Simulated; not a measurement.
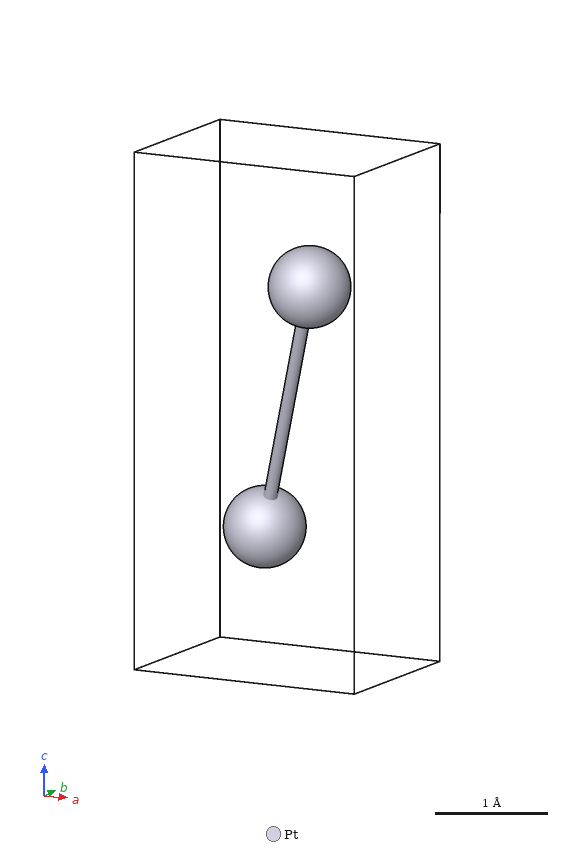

Figure: ball-and-stick view slightly off an axis. The simulation cell is drawn as a box.

The run was set up as follows:
```yaml
crystal:
  lattice:
    - [2.8296822562, 0.0, 0.0]
    - [-1.4148411281, 2.4505767185, 0.0]
    - [0.0, 0.0, 4.67233065]
  atoms:
    - { symbol: Pt, position: [0.6666666667, 0.3333333333, 0.75] }
    - { symbol: Pt, position: [0.3333333333, 0.6666666667, 0.25] }
basis:
  ecutwfc: 420
kpoints:
  mp_grid: { grid: [18, 18, 10] }
hamiltonian:
  xc: pbesol
scf:
  occupations: { method: gaussian, width: 0.15 }
output:
  forces: true
  stress: true
  eigenvalues: true
```
Run as:
```sh
dft run input.yaml --threads 1 --pin off --max-ram 2560MiB --backend cpu --events-out ev --progress --plain --runs-dir out
```

Setup: unnamed code, DFT PBEsol, scalar-relativistic, plane waves, PAW; plane waves to 420 eV, k-grid 18×18×10, Gaussian smearing of 0.15 eV, no spin polarisation.

Question: Classify it as metallic or gapped, with the value.

Answer: No gap: in this calculation bands cross the Fermi level.

Question: Which way would the volume go on relaxing?

Answer: The computed pressure is -16.1 GPa (stretched: it would shrink). The stress isn't hydrostatic: its largest component is 18.2 GPa in size.

The structure was taken from a structure listed in the Materials Project. The cell was then strained or its atoms displaced on purpose. It was run through an electronic-structure code as a DFT input.

At this level of theory the run's own cell isn't at rest (stretched, at -16 GPa), so its distances can differ from those at equilibrium, the more so the softer the solid.

Time and hardware: the PBEsol single point behind this (2 atoms in its input) needed 5.5 s (wall time) on one thread of Arm Neoverse V2, with a peak memory of 0.38 GiB. The host was shared, so the time is rough. The program was a development build.
